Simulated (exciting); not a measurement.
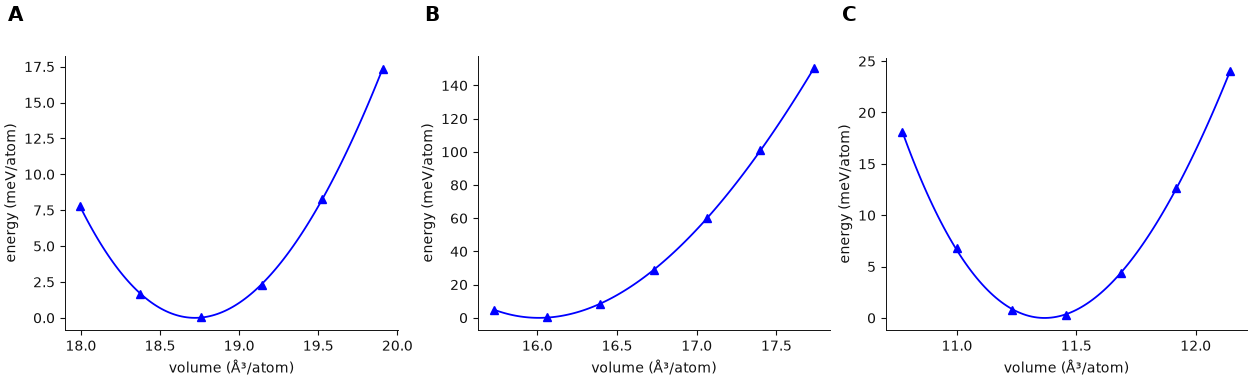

Each panel shows the energy against volume for one of these solids: Cu, I4/mmm (No. 139); ScAl, Pm-3m (No. 221); W, Fm-3m (No. 225).

Method: all-electron LAPW DFT, no spin polarisation; energies at scaled volumes of the given cell, shape and fractions fixed, counted from the fit's minimum, third-order Birch-Murnaghan fit (exciting sodium). Level: PBEsol.

Match the panels to the solids.

Answer. A is ScAl (energy from 0.05 meV/atom to 17.36 meV/atom, V0 18.72 Å³/atom, B0 82.4 GPa); B is W (energy from 0 meV/atom to 150 meV/atom, V0 16.01 Å³/atom, B0 308 GPa); C is Cu (energy from 0.32 meV/atom to 24.02 meV/atom, V0 11.37 Å³/atom, B0 166 GPa).

For Cu, limits of the calculation: the atomic fractions, and in a volume scan the shape, are frozen while scaling, which makes layered, chain and framework solids too stiff.

Timing: 20 of the runs behind this (PBEsol equation of state) needed 18 s to 2.2 min of wall time each (median 54 s), on one thread of various AMD EPYC and Arm Neoverse processors. Launch command: `OMP_NUM_THREADS=1 exciting_smp`. The hosts were shared, so the times are rough.
